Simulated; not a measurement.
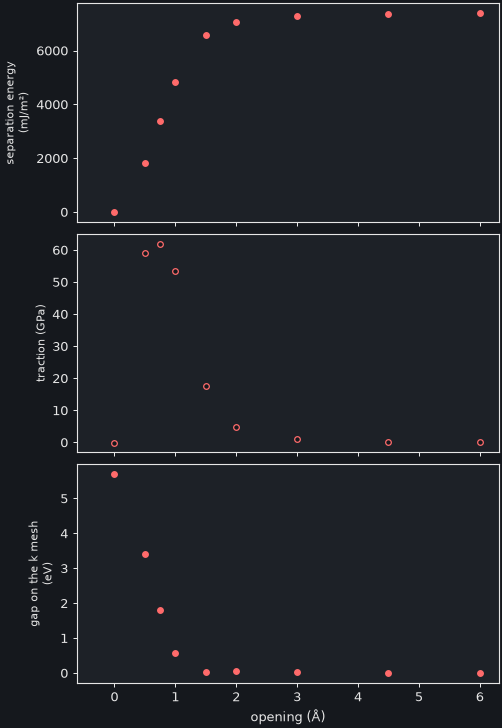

The picture above shows the separation energy, traction and gap on the k mesh against opening for SiO₂, space group P3_121 (No. 152).

Structure:
```
CELL_PARAMETERS angstrom
0.00000 5.01810 0.00000
-4.34600 2.50905 -0.00010
0.00024 0.00000 11.01469
ATOMIC_POSITIONS crystal
Si 0.00012 0.52375 0.69853
Si 0.00012 0.52375 0.19853
Si 0.47632 0.00000 0.86520
Si 0.47632 0.00000 0.36520
Si 0.52388 0.47625 0.03187
Si 0.52388 0.47625 0.53187
O 0.58566 0.15817 0.96811
O 0.58566 0.15817 0.46811
O 0.41448 0.74375 0.92896
O 0.41448 0.74375 0.42896
O 0.15823 0.25625 0.80144
O 0.15823 0.25625 0.30144
O 0.25643 0.58558 0.63481
O 0.25643 0.58558 0.13481
O 0.74383 0.84183 0.76229
O 0.74383 0.84183 0.26229
O 0.84201 0.41442 0.09559
O 0.84201 0.41442 0.59559
```

How it was computed, with an electronic-structure code: rigid opening of a crystal across a plane by lengthening cell vector c along the normal, one cut a cell, unrelaxed, by plane-wave density functional theory with PAW datasets, free energies less that of the undisturbed cell; scalar-relativistic. Level: PBE, no spin polarisation.

- wave cutoff: 420 eV
- k mesh: 5×5×2
- occupations: Gaussian
- smearing width: 0.05 eV
- k shift: (0, 0, 0) (mesh steps)
- start: relaxed
- height of the cut: 0 (fraction of cell vector c)

The points at opening −0.30 Å, −0.15 Å and 0.25 Å are left out of the plot. What values does the calculation give there?

```json
{"opening (Å)": "-0.30", "separation energy (mJ/m²)": "1071.9", "traction (GPa)": "-75", "gap on the k mesh (eV)": "5.292"}
{"opening (Å)": "-0.15", "separation energy (mJ/m²)": "250.5", "traction (GPa)": "-35", "gap on the k mesh (eV)": "5.591"}
{"opening (Å)": "0.25", "separation energy (mJ/m²)": "547.3", "traction (GPa)": "40", "gap on the k mesh (eV)": "4.858"}
```

Caveats: gap closes along the scan on a mesh chosen for the insulator; odd k mesh can miss points on the zone edge.

Run times: 12 of the runs behind this (PBE single point; inputs of 18 atoms) needed 7.3 to 33 s of wall time each (median 9.9 s), on 2 threads of Intel Xeon 6975P-C (Granite Rapids). Launch command: `dft run input.yaml --threads 2 --pin off --max-ram 5120MiB --backend cpu --events-out ev --progress --plain --runs-dir out`. The hosts were shared with other jobs. The program was a development build.
